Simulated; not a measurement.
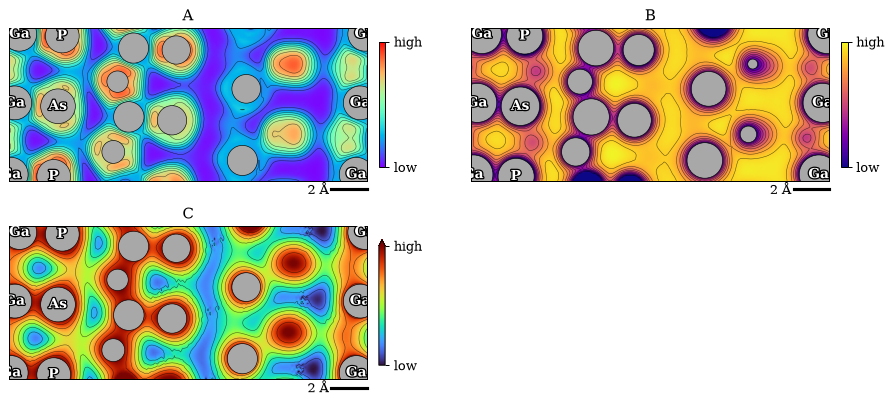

Ga$_{2}$AsP: 3 fields on the (011) plane of the conventional cell, with unlabelled colour scales. Grey discs cover the atomic cores.

Space group Cm; a cell that goes back to a database of computed crystals (as listed there, or changed since), not necessarily the ambient phase; not relaxed (largest force 0.8 eV/Å).

Theory: DFT r2SCAN, scalar-relativistic, plane waves, PAW.

Input

```
crystal:
  lattice:
    - [0.0, 2.2687889909, -6.4205015722]
    - [-3.9296578039, 0.0, 0.0]
    - [1.964828902, 11.5708238536, -3.8523009433]
  atoms:
    - { symbol: Ga, position: [-0.2673530574, 0.3325375546, 0.4575251093] }
    - { symbol: Ga, position: [-0.4673530574, 0.9992042213, 0.7908584426] }
    - { symbol: Ga, position: [-0.0673530574, 0.665870888, 0.124191776] }
    - { symbol: Ga, position: [0.4161079011, 0.1674923626, 0.1274347253] }
    - { symbol: Ga, position: [0.2161079011, 0.8341590293, 0.4607680586] }
    - { symbol: Ga, position: [0.0161079011, 0.500825696, 0.7941013919] }
    - { symbol: P, position: [-0.0006414112, 0.2083501384, 0.2091502767] }
    - { symbol: P, position: [-0.2006414112, 0.875016805, 0.54248361] }
    - { symbol: P, position: [-0.4006414112, 0.5416834717, 0.8758169434] }
    - { symbol: As, position: [0.1000066016, 0.041619941, 0.8756898821] }
    - { symbol: As, position: [0.5000066016, 0.7082866077, 0.2090232154] }
    - { symbol: As, position: [0.3000066016, 0.3749532744, 0.5423565487] }
basis:
  ecutwfc: 500
kpoints:
  mp_grid: { grid: [4, 7, 3] }
hamiltonian:
  xc: r2scan
scf:
  occupations: { method: gaussian, width: 0.05 }
output:
  forces: true
  stress: true
  eigenvalues: true
  write_density: true
  write_potential: true
  elf: true
  volumetric_format: npy
```

Launched as:

```sh
dft run input.yaml --threads 2 --pin off --max-ram 5120MiB --backend cpu --events-out ev --progress --plain --runs-dir out
```

Below, planes, directions and counts refer to the conventional cell (a = 19.30 Å, b = 3.93 Å, c = 6.81 Å, α = 90.00°, β = 94.03°, γ = 90.00°).

> Which field does each panel show? The fields are: electron localisation function, electrostatic potential energy of an electron and valence pseudo-density.

Panel A: electron localisation function. Panel B: electrostatic potential energy of an electron (low next to the atoms, rising into the space between them). Panel C: valence pseudo-density. From the grid: Ga–As (2.42 Å): the density is about 0.51 e/Å³ at the midpoint; the ELF peaks at about 0.80 between the atoms.

Run time: the r2SCAN single point behind this (12 atoms in its input) took 82 s (wall time) on 2 threads of Intel Xeon Platinum 8488C (Sapphire Rapids), with a peak memory of 1.5 GiB. The host was shared, so the time is rough. The program was a development build.
